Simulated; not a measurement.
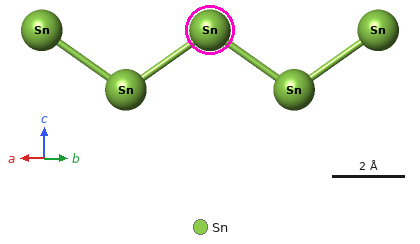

Perfect Sn. The picture is a ball-and-stick view of the atoms within 5.4 Å of one point, in a slice 3.4 Å thick across the line of sight, seen along [110].

Theory: DFT PBE, scalar-relativistic, plane waves, PAW. (plane-wave cutoff 420 eV; k-point mesh 3 × 3 × 3; occupations gaussian; smearing width 0.1 eV; no spin polarisation) The cell is small and the k-mesh coarse, so the numbers are rough. The axes drawn are those of the host's conventional cell.

A tin atom is replaced by antimony at the ringed place, in charge state 0. The supercell has 32 sites, and the atoms are relaxed at the host's cell.

**Predict the relaxed surroundings of the defect.**

In the host the Sn atom has 4 Sn at 2.88 Å; the Sb atom ends with 4 Sn at 2.94 Å. Of the host's atoms, a tin atom moves furthest from its site, by 0.05 Å. Relaxing the atoms from the host's sites lowers the energy by 0.04 eV. At a tolerance of 0.02 Å the relaxed supercell has space group I-43m.

The relaxed defect, seen from the same direction:

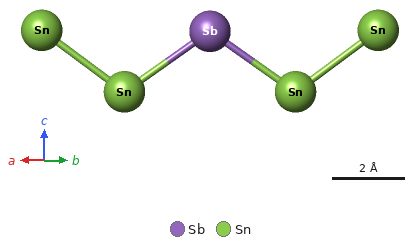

Wall time of the runs with 32 atoms in the input, where recorded: PBE single point, 19 s on 4 threads of Arm Neoverse V2; PBE relaxation, 1.7 min on 4 threads of Intel Xeon Platinum 8488C (Sapphire Rapids). The times give a sense of scale, and aren't a controlled comparison. The machines were shared, so the times are rough. The program was a development build.
